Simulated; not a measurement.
# TiSe: stress in a strained cell

Aim: deform TiSe (equal xx and yy strain of -1 %) and compute stress, forces and field gradients with LAPW, PAW and all-electron datasets made for the crystal.

Computed with an electronic-structure code (DFT PBEsol, scalar-relativistic, unless a step's input says otherwise).

## Step 1: The system as given

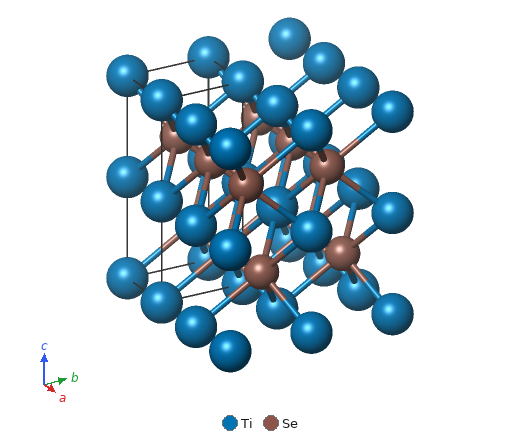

Start, viewed slightly off an axis; titanium blue, selenium brown. 3×2×1 cells are drawn. Atoms on the faces are drawn again on the opposite ones.

As a file:

```
Ti Se
1.0
     3.55900    0.00000    0.00000
    -1.77950    3.08218    0.00000
     0.00000    0.00000    6.22000
Ti Se
2 2
Direct
  0.00000 0.00000 0.00000
  0.00000 0.00000 0.50000
  0.33333 0.66667 0.25000
  0.66667 0.33333 0.75000
```

Atoms are numbered in the order of the input: Ti1, Ti2, Se3, Se4.

## Step 2: After the deformation

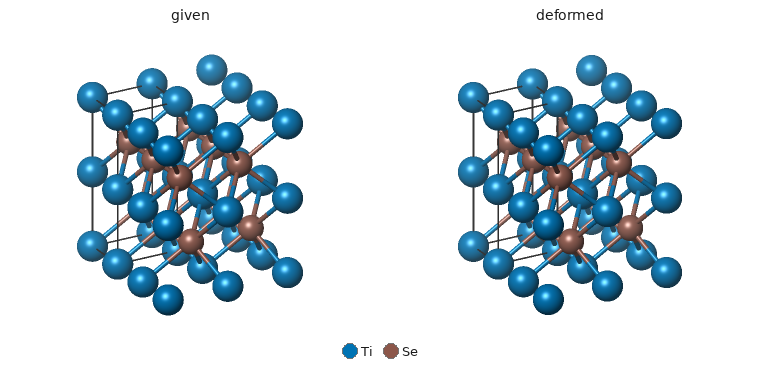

Given and deformed, at one scale.

Space group P6_3/mmc before, P6_3/mmc after.

## Step 3: All-electron LAPW

input.yaml reads:

```yaml
crystal:
  lattice:
    - [3.5234081086, 0.0, 0.0]
    - [-1.7617040544, 3.0513609299, 0.0]
    - [0.0, 0.0, 6.22]
  atoms:
    - { symbol: Ti, position: [0.0, 0.0, 0.0] }
    - { symbol: Ti, position: [0.0, 0.0, 0.5] }
    - { symbol: Se, position: [0.3333333333, 0.6666666667, 0.25] }
    - { symbol: Se, position: [0.6666666667, 0.3333333333, 0.75] }
kpoints:
  mp_grid: { grid: [11, 11, 6] }
  band_path:
    path:
      - [0.0, 0.0, 0.0]
      - [0.5, 0.0, 0.0]
      - [0.3333333333, 0.3333333333, 0.0]
      - [0.0, 0.0, 0.0]
      - [0.0, 0.0, 0.5]
      - [0.5, 0.0, 0.5]
      - [0.3333333333, 0.3333333333, 0.5]
      - [0.0, 0.0, 0.5]
      - [0.5, 0.0, 0.5]
    npoints: 5
scf:
  occupations: { method: fermi_dirac, width: 0.05 }
hamiltonian:
  xc: pbesol
  pseudopotentials: { kind: all_electron, lapw: { basis_error: 0.0005 } }
output:
  forces: true
  stress: true
  eigenvalues: true
```

Started as:

```bash
$ dft run input.yaml --threads 1 --pin off --max-ram 4096MiB --backend cpu --events-out ev --progress --plain --runs-dir out
```

What it wrote, shortened:

```text
LAPW: plane waves up to 8.778 Å⁻¹, error target 5.0e-4 eV per atom; small_component_spin mean_spin; Ti in spheres of 1.290 Å, 12 of its electrons in bands, Dirac shells []; Se in spheres of 1.271 Å, 24 of its electrons in bands, Dirac shells []
[...]
Pseudopotentials: kind: all_electron
Pseudopotential: Ti, LAPW, valence charge 12, Koelling and Harmon's equation, gaussian nucleus
Pseudopotential: Se, LAPW, valence charge 24, Koelling and Harmon's equation, gaussian nucleus
Functional definition: PBEsol
[...]
Crystal: 4 atoms, lattice volume = 66.872 Å³
Basis set: ecut = 293.5642547812209 eV, 749 PW (Γ), exchange–correlation at level 2
Bands: 44, of which v1, the nominal top of the filled ones, is band 36 counted from 1 (35 counted from 0)
Symmetry: 24 space group operations
Space group: P63/mmc (ITA 194), of the structure as read, at distance tolerance 4.1e-5 Å
k-points: 64 of 726
[...]
SCF iter   1: F=—  HF=-178581.509433 eV  |F-HF|=—  |Δ(HF+E_count)|=         —  Δρ=1.80e-2  dr2=2.56e-1  ethr=3.53e-4  ⟨swp⟩=2.7  Hψ=18713  notcnv=0
[...]
the basis was enlarged: its passes take 313.5 KiB over the memory plan, 1 of 1 planned eigensolver slots
[...]
SCF iter  10: F=-178581.369905 eV  HF=-178581.369905 eV  |F-HF|=4.24e-8  |Δ(HF+E_count)|=   4.42e-8  Δρ=6.23e-6  dr2=3.99e-8  ethr=3.29e-10  ⟨swp⟩=2.0  Hψ=8580  notcnv=0
[...]
NSCF: frozen V_eff on 41 k-points
SCF converged after 10 iterations
Free energy (F): -178581.369905 eV
[...]
E sigma→0 (E₀):  -178581.354151 eV
Entropy (-TS):   -0.031508 eV (-7.877 meV/atom)
Fermi energy:    15.564920 eV
[...]
--- Forces (eV/Å), atoms counted from 1 ---
  atom   1  Ti    -0.00000000    -0.00000000     0.00000000
  atom   2  Ti     0.00000000    -0.00000000    -0.00000000
  atom   3  Se    -0.00000000    -0.00000000     0.00000000
  atom   4  Se     0.00000000     0.00000000     0.00000000
[...]
--- Stress (GPa, compression-positive) ---
       -1.843026       0.000000       0.000000
        0.000000      -1.843026       0.000000
        0.000000       0.000000       8.441572
  P = ⅓ Tr σ = 1.5852 GPa (15.852 kbar)
--- Band table (eV; the first three rows and the last of 64) ---
[...]
```

Run time: 30 s. Hardware: 1 thread of AMD EPYC 9R45 (Zen 5), shared host; peak memory 0.73 GiB.

In short: pressure 1.59 GPa; no gap.

## Step 4: PAW on the default files

input.yaml reads:

```yaml
crystal:
  lattice:
    - [3.5234081086, 0.0, 0.0]
    - [-1.7617040544, 3.0513609299, 0.0]
    - [0.0, 0.0, 6.22]
  atoms:
    - { symbol: Ti, position: [0.0, 0.0, 0.0] }
    - { symbol: Ti, position: [0.0, 0.0, 0.5] }
    - { symbol: Se, position: [0.3333333333, 0.6666666667, 0.25] }
    - { symbol: Se, position: [0.6666666667, 0.3333333333, 0.75] }
kpoints:
  mp_grid: { grid: [11, 11, 6] }
scf:
  occupations: { method: fermi_dirac, width: 0.05 }
hamiltonian:
  xc: pbesol
  pseudopotentials: { kind: paw }
output:
  forces: true
  stress: true
  eigenvalues: true
  efg: { contact_densities: true }
```

Started as:

```bash
$ dft run input.yaml --threads 1 --pin off --max-ram 4096MiB --backend cpu --events-out ev --progress --plain --runs-dir out
```

What it wrote, shortened:

```text
[...]
Pseudopotentials: kind: paw
Pseudopotential: Ti, paw, valence charge 12, recommended cutoff 420 eV (normal)
Pseudopotential: Se, paw, valence charge 16, recommended cutoff 420 eV (normal)
Functional definition: PBEsol
[...]
Crystal: 4 atoms, lattice volume = 66.872 Å³
Basis set: ecut = 420 eV, 1299 PW (Γ), exchange–correlation on 48×48×90 points (8 copies of the dense FFT grid, shifted against one another)
Bands: 34, of which v1, the nominal top of the filled ones, is band 28 counted from 1 (27 counted from 0)
Symmetry: 24 space group operations
Space group: P63/mmc (ITA 194), of the structure as read, at distance tolerance 4.1e-5 Å
k-points: 64 of 726
[...]
SCF iter   1: F=—  HF=-15800.815711 eV  |F-HF|=—  |Δ(HF+E_count)|=         —  Δρ=6.24e-3  dr2=2.30e-2  ethr=1.77e-3  ⟨swp⟩=5.5  Hψ=8160  notcnv=0
[...]
--- Stress (GPa, compression-positive) ---
       -1.839852       0.000000       0.000000
       -0.000000      -1.839852       0.000000
        0.000000       0.000000       8.454910
  P = ⅓ Tr σ = 1.5917 GPa (15.917 kbar)
--- PAW observables at the nuclei: V_zz in 10²¹ V/m², potentials from the cell's mean, atoms counted from 1 ---
  atom   1  Ti V_zz =    -2.829655   η = 0.0000   by run symmetry: allowed
            electrostatic potential = -2532.085317 V   contact ρ = 56632.620700 e/Å³
  atom   2  Ti V_zz =    -2.829655   η = 0.0000   by run symmetry: allowed
            electrostatic potential = -2532.085317 V   contact ρ = 56632.620700 e/Å³
  atom   3  Se V_zz =    +1.364275   η = 0.0000   by run symmetry: allowed
            electrostatic potential = -4715.010512 V   contact ρ = 262383.129692 e/Å³
  atom   4  Se V_zz =    +1.364275   η = 0.0000   by run symmetry: allowed
            electrostatic potential = -4715.010512 V   contact ρ = 262383.129692 e/Å³
--- Band table (eV; the first three rows and the last of 64) ---
[...]
```

Wall time 3.6 s (1 thread of AMD EPYC 9R45 (Zen 5), shared host); peak memory 0.53 GiB.

Result: pressure 1.59 GPa; no gap; Vzz Ti1 -2.83 (η = 0.00), Se3 1.36 (η = 0.00) (10²¹ V/m²).

## Step 5: All-electron PAW on datasets made for the crystal

input.yaml: that of step 4 with these lines changed.

```diff
@@ -16,3 +16,3 @@
   xc: pbesol
-  pseudopotentials: { kind: paw }
+  pseudopotentials: { kind: all_electron, datasets: crystal }
 output:
```

Started as:

```bash
$ dft run input.yaml --threads 1 --pin off --max-ram 4096MiB --backend cpu --events-out ev --progress --plain --runs-dir out
```

What it wrote:

```text
hamiltonian.pseudopotentials.datasets: crystal makes datasets for this crystal and solves the spheres of its atoms anew in each pass: cutoff 260.0 eV, the density's 1040.0 eV; for an error of 0.50 meV an atom under PBE, 2.0 meV for the cell; an energy difference from a run of another recipe may be off by several times the error for the cell, under r2SCAN by more, where some 0.1 meV an atom stays at smaller errors; Ti in spheres of 1.376 Å, 4 of its electrons in bands, 8 on its site; Se in spheres of 1.180 Å, 6 of its electrons in bands, 10 on its site; only band paths and densities of states list, in semicore columns, the levels of the semicore shells that are solved separately: 3s of Ti, 3p of Ti, 3d of Se
band count auto-derived: 21 (N_el = 20.0; filled up to band 10; 14 by the electrons, moments and atoms)
Engine: dft
Pseudopotentials: kind: all_electron
Pseudopotential: Ti, paw, valence charge 12, recommended cutoff 260 eV (normal), Koelling and Harmon's equation, gaussian nucleus
Pseudopotential: Se, paw, valence charge 16, recommended cutoff 260 eV (normal), Koelling and Harmon's equation, gaussian nucleus
Functional definition: PBEsol
  exchange = pbesol_x
  correlation = pbesol_c
Crystal: 4 atoms, lattice volume = 66.872 Å³
Basis set: ecut = 260 eV, 653 PW (Γ), exchange–correlation on 40×40×72 points (8 copies of the dense FFT grid, shifted against one another)
Bands: 21, of which v1, the nominal top of the filled ones, is band 10 counted from 1 (9 counted from 0)
Symmetry: 24 space group operations
Space group: P63/mmc (ITA 194), of the structure as read, at distance tolerance 4.1e-5 Å
k-points: 64 of 726
Non-local potential: Ti, projectors of the file, l = 0: 1, l = 1: 1, l = 2: 2
Non-local potential: Se, projectors of the file, l = 0: 1, l = 1: 1
PAW form: soft (Blöchl's): semilocal exchange-correlation on the pseudo side does not see the compensation charge
PAW one-centre angular grid: Ti, 590 points (default); XC on its mesh's 1951 points in the sphere
PAW one-centre angular grid: Se, 110 points (default); XC on its mesh's 1853 points in the sphere
Initial density: superposition of atomic densities (neutral atoms: chi_scale 0, normalization atom)
Initial wavefunctions: pseudopotential atomic-orbital guess
Functional: x = pbesol(κ = 0.804, μ = 0.12345679012345678), c = pbesol(β = 0.046)
iter 1 solved again at ethr=1.90e-3 eV; its pass at ethr=1.00e-1 eV (dr2=3.81e-1 eV) is discarded
SCF iter   1: F=—  HF=-178581.376361 eV  |F-HF|=—  |Δ(HF+E_count)|=         —  Δρ=2.56e-2  dr2=4.12e-1  ethr=1.90e-3  ⟨swp⟩=3.4  Hψ=8502  notcnv=0
preconditioner: auto → Kerker (q_TF=auto, 2.231 Å⁻¹)  [metal: Δε(μ)=0.018 eV  Ē_g=9.119 eV  σ=0.050 eV  W_gap=0.09  n_scr=10 (ndim 8)  ℏωp=20.3 eV  f_vac=0.000  D(μ)=3.69/eV (n_scr^D=36)]
SCF iter   2: F=—  HF=-178581.401096 eV  |F-HF|=—  |Δ(HF+E_count)|=   2.47e-2  Δρ=1.40e-2  dr2=1.38e-1  ethr=1.90e-3  ⟨swp⟩=3.1  Hψ=2920  notcnv=0  defer=1
SCF iter   3: F=—  HF=-178581.373795 eV  |F-HF|=—  |Δ(HF+E_count)|=   2.73e-2  Δρ=5.40e-3  dr2=2.04e-2  ethr=6.89e-4  ⟨swp⟩=3.2  Hψ=2863  notcnv=0  defer=6
SCF iter   4: F=—  HF=-178581.369746 eV  |F-HF|=—  |Δ(HF+E_count)|=   4.05e-3  Δρ=2.25e-3  dr2=3.95e-3  ethr=1.02e-4  ⟨swp⟩=2.7  Hψ=3555  notcnv=0  defer=9
iter 5 solved again at ethr=1.59e-6 eV; its pass at ethr=1.98e-5 eV (dr2=3.18e-4 eV) is discarded
SCF iter   5: F=—  HF=-178581.370247 eV  |F-HF|=—  |Δ(HF+E_count)|=   5.02e-4  Δρ=5.69e-4  dr2=3.15e-4  ethr=1.59e-6  ⟨swp⟩=3.0  Hψ=5074  notcnv=0  defer=3
SCF iter   6: F=—  HF=-178581.370237 eV  |F-HF|=—  |Δ(HF+E_count)|=   1.02e-5  Δρ=2.14e-4  dr2=4.62e-5  ethr=1.57e-6  ⟨swp⟩=2.1  Hψ=2064  notcnv=0  defer=4
SCF iter   7: F=—  HF=-178581.370234 eV  |F-HF|=—  |Δ(HF+E_count)|=   3.32e-6  Δρ=7.05e-5  dr2=3.98e-6  ethr=2.31e-7  ⟨swp⟩=3.2  Hψ=2343  notcnv=0  defer=3
SCF iter   8: F=—  HF=-178581.370234 eV  |F-HF|=—  |Δ(HF+E_count)|=   1.85e-7  Δρ=2.81e-5  dr2=6.80e-7  ethr=1.99e-8  ⟨swp⟩=2.6  Hψ=2123  notcnv=0  defer=2
SCF iter   9: F=-178581.370233 eV  HF=-178581.370233 eV  |F-HF|=2.53e-9  |Δ(HF+E_count)|=   2.01e-7  Δρ=2.71e-6  dr2=4.43e-9  ethr=3.40e-9  ⟨swp⟩=3.0  Hψ=2308  notcnv=0  defer=2
SCF 1 converged in 9 iterations: F = -178581.370236 eV  dr2 = 4.43e-9
  Residual-converged pass: ⟨swp⟩=4.5  Hψ=3340  notcnv=0  max |occ|·‖R‖ = 6.7e-6 eV (tolerance 6.7e-6 eV)  dr2=5.95e-9  dr2_onsite=7.26e-9  max |Δocc| = 2.4e-9
SCF converged after 9 iterations
Free energy (F): -178581.370236 eV
Harris-Foulkes:  -178581.370236 eV  (|F-HF|=2.53e-9)
Internal energy: -178581.338728 eV  (E = F + TS)
E sigma→0 (E₀):  -178581.354482 eV
Entropy (-TS):   -0.031508 eV (-7.877 meV/atom)
Past the cutoff: the bands carry plane waves up to 1.75 times it, of which those up to 1.5 times it add -0.000152 eV an atom, each by itself; the spheres take 0.000076 eV an atom off the energy for waves past 1.75 times it
By the cutoff:   a pressure is off by up to 0.005 GPa (1.2 times the spheres' own share and the shells' term, over an atom's volume, and 0.004 GPa: a bound that held against runs at twice the plane waves)
Past the cutoffs: a stress includes 0.0029 GPa for waves and charges beyond them, in addition to the slope of what the spheres take
In the spheres:  the bands' charges fall short by 4.4e-6 e at most (sound up to 1e-3), those of shells solved beside the bands by 4.1e-7 e (sound up to 5e-4)
Fermi energy:    15.564997 eV
--- Per-component energies (eV) ---
  The terms above E_closure are by the made datasets' own strengths, without shells solved beside the bands.
--- Forces (eV/Å), atoms counted from 1 ---
  atom   1  Ti     0.00000000    -0.00000000     0.00000000
  atom   2  Ti     0.00000000    -0.00000000    -0.00000000
  atom   3  Se    -0.00000000     0.00000000     0.00000000
  atom   4  Se     0.00000000    -0.00000000     0.00000000
  max |Σ_I F_I| component: 1.85e-17 eV/Å
--- Stress (GPa, compression-positive) ---
       -1.843391      -0.000000       0.000000
       -0.000000      -1.843391       0.000000
        0.000000       0.000000       8.440671
  P = ⅓ Tr σ = 1.5846 GPa (15.846 kbar)
  It holds what live shells' own plane waves past their cutoff add
--- PAW observables at the nuclei: V_zz in 10²¹ V/m², potentials from the cell's mean, atoms counted from 1 ---
  atom   1  Ti V_zz =    -2.813942   η = 0.0000   by run symmetry: allowed
            electrostatic potential = -2530.687722 V   contact ρ = 56679.550325 e/Å³
  atom   2  Ti V_zz =    -2.813942   η = 0.0000   by run symmetry: allowed
            electrostatic potential = -2530.687722 V   contact ρ = 56679.550325 e/Å³
  atom   3  Se V_zz =    +1.396220   η = 0.0000   by run symmetry: allowed
            electrostatic potential = -4713.325909 V   contact ρ = 262451.102776 e/Å³
  atom   4  Se V_zz =    +1.396220   η = 0.0000   by run symmetry: allowed
            electrostatic potential = -4713.325909 V   contact ρ = 262451.102776 e/Å³
--- Band table (eV; the first three rows and the last of 64) ---
  k-point 0: bands = ["-0.3811", "1.0581", "7.8341", "11.3767", "11.3767", "13.2229", "13.6133", "13.9918", "13.9918", "15.1380", "15.1380", "15.1458", "15.1458", "16.7788", "16.7788", "17.9323", "18.9490", "19.1204", "19.6874"]
  k-point 1: bands = ["-0.3040", "0.9322", "8.1017", "11.4705", "11.4705", "12.3311", "13.5124", "13.5124", "14.2521", "15.2085", "15.2085", "15.6241", "15.6241", "16.7521", "16.7521", "17.4059", "19.4075", "19.4656", "19.4656"]
  k-point 2: bands = ["-0.0837", "0.6191", "8.8342", "11.1052", "11.7486", "11.7486", "12.8078", "12.8078", "14.9486", "15.4082", "15.4082", "15.9288", "15.9288", "16.5513", "17.1190", "17.1190", "18.8553", "18.8553", "20.1053"]
  k-point 63: bands = ["1.3817", "1.3817", "9.0911", "9.0911", "10.0412", "10.0412", "10.8466", "10.8466", "15.1923", "15.1923", "16.4746", "16.4746", "16.9785", "16.9785", "17.2932", "17.2932", "19.5063", "19.5063", "20.7147"]
```

It took 9.8 s on 1 thread of AMD EPYC 9R45 (Zen 5), shared host; peak memory 0.79 GiB.

This run gives: pressure 1.58 GPa; no gap; Vzz Ti1 -2.81 (η = 0.00), Se3 1.40 (η = 0.00) (10²¹ V/m²).

## Step 6: Side by side

Stress (GPa, compression positive):

| method | xx | yy | zz | yz | xz | xy |
| --- | --- | --- | --- | --- | --- | --- |
| LAPW | -1.84 | -1.84 | 8.44 | 0.00 | 0.00 | 0.00 |
| PAW | -1.84 | -1.84 | 8.45 | 0.00 | 0.00 | 0.00 |
| crystal datasets | -1.84 | -1.84 | 8.44 | 0.00 | 0.00 | 0.00 |

| method | pressure (GPa) | Vzz Ti1 (10²¹ V/m²) | Vzz Se3 (10²¹ V/m²) | SCF cycles, by the record's count |
| --- | --- | --- | --- | --- |
| LAPW | 1.59 | – | – | 10 |
| PAW | 1.59 | -2.83 | 1.36 | 7 |
| crystal datasets | 1.58 | -2.81 | 1.40 | 9 |

## Step 7: Results

| quantity | value |
| --- | --- |
| pressure | LAPW 1.59, PAW 1.59, crystal datasets 1.58 GPa |
| largest shear or deviatoric stress (LAPW) | 6.86 GPa |

**Reading.** The largest part of the stress beyond the pressure is 6.86 GPa in size, in the zz component; the atoms are carried along and not relaxed. No run of the undeformed cell stands beside it, so pressure and stress hold what the given cell had before the change, as far as its symmetry allows. PAW: stress within 0.02 GPa of LAPW. Crystal datasets: stress within 0.01 GPa of LAPW.
